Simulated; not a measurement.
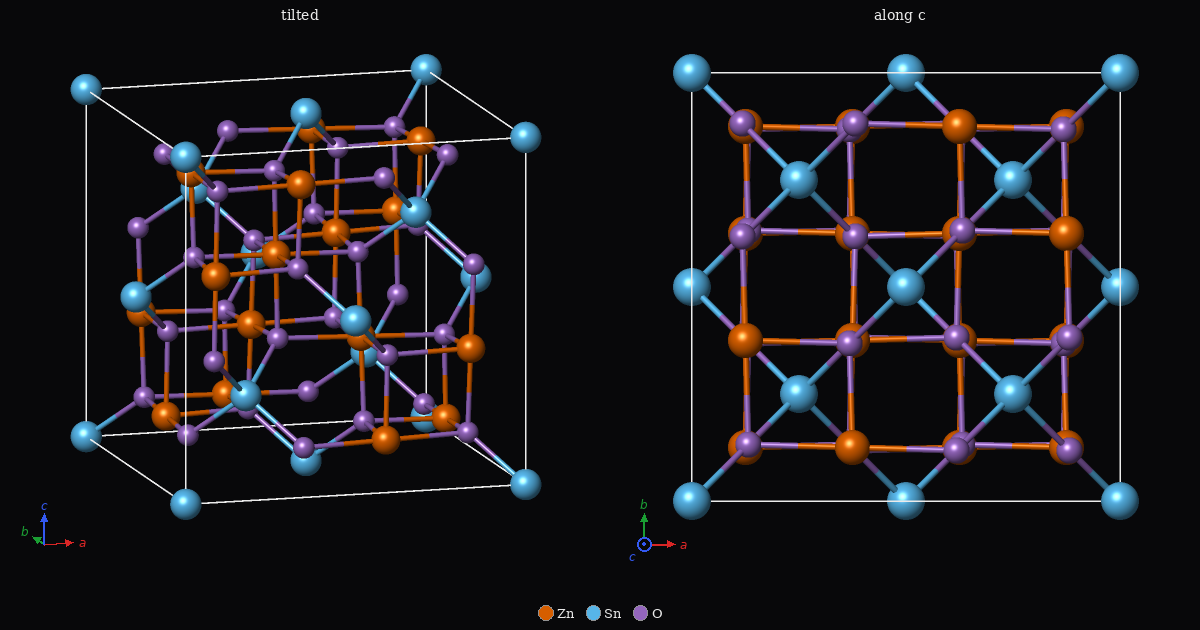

Drawn in the ball-and-stick manner and seen slightly off an axis and along the c axis. Thin lines show the conventional unit cell, with boundary atoms drawn in all their periodic places.

Zn2SnO4, space group Fd-3m (No. 227), a = 8.64 Å, b = 8.64 Å, c = 8.64 Å, α = 90.00°, β = 90.00°, γ = 90.00°.

Calculation details: DFT, PBE with spin-orbit coupling, plane waves, PAW; a cutoff energy of 420 eV, k-points about 0.21 Å⁻¹ apart, Fermi-Dirac smearing of 0.02 eV, no moments seeded, so the run stays non-magnetic, spinor wavefunctions.

What does the calculation say: metal or gapped?

A semiconductor at this level, with a gap of 0.59 eV, direct.

State the hydrostatic pressure.

The computed pressure is 6.8 GPa (compressed: it would expand).

The cell started as a structure listed in the Materials Project. Earlier steps of the study, as a rule a relaxation of our own, may have changed the cell and positions, so they can lie some per cent off the listed ones. It was run through an electronic-structure code as a DFT input.

At this level of theory the run's own cell isn't at rest (compressed, at 7 GPa), so its distances can differ from those at equilibrium, the more so the softer the solid.

The run behind this (14 atoms in its input) took 6.2 s of wall time on one NVIDIA H100 GPU, with 2 threads of AMD EPYC 7R13 (Zen 3). The host was shared with other jobs. The program was a development build.
